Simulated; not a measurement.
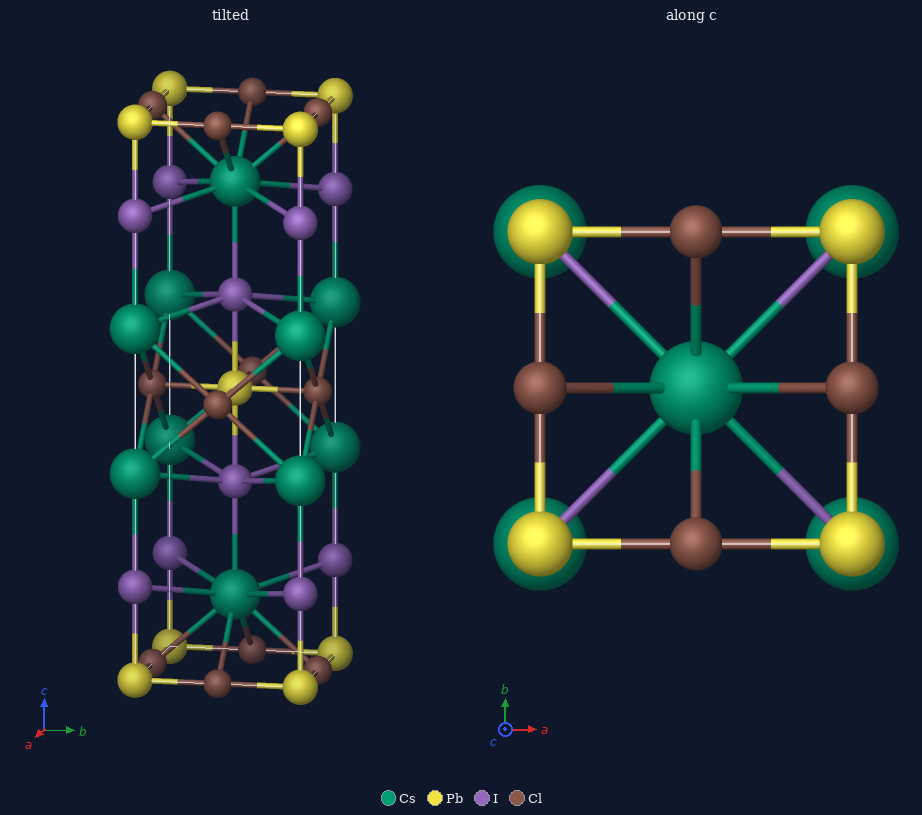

The image is a ball-and-stick drawing of a crystal, viewed slightly off an axis and along the c axis. The conventional unit cell is drawn as a box.

Cs₂PbI₂Cl₂, space group I4/mmm (No. 139), a = 5.696 Å, b = 5.696 Å, c = 19.215 Å, α = 90.00°, β = 90.00°, γ = 90.00°. Starting structure: a structure listed in the Materials Project. Earlier steps of the study may have refined or changed the cell and positions. The program was used for an electronic-structure calculation on it.

This one geometry was computed with an electronic-structure code (DFT, plane waves, PAW) at three levels of theory: r2SCAN, HSE06 and PBE. It was relaxed beforehand with r2SCAN.

### How does the band gap change with the level of theory?

PBE: a gap of 2.45 eV, direct; r2SCAN: a gap of 2.83 eV, direct; HSE06: a gap of 3.17 eV, direct.

### Collect the results in a table.

| level | cutoff (eV) | k-mesh of the run's cell | gap (eV) | pressure (GPa) |
| --- | --- | --- | --- | --- |
| r2SCAN | 500 | 6×6×6 | 2.83 | 0.0 |
| HSE06 | 420 | 4×4×4 | 3.17 | 0.3 |
| PBE | 420 | 6×6×6 | 2.45 | 0.6 |

Gaps are taken on the k-mesh, the band path or extra points of each run.

Wall time of the runs with 7 atoms in the input: PBE band structure, 33 s; r2SCAN single point, 46 s; HSE06 single point, 15 min. They ran on 4 threads of Arm Neoverse N1. Each time covers all that its run computed. The hosts were shared, and the program was a development build.
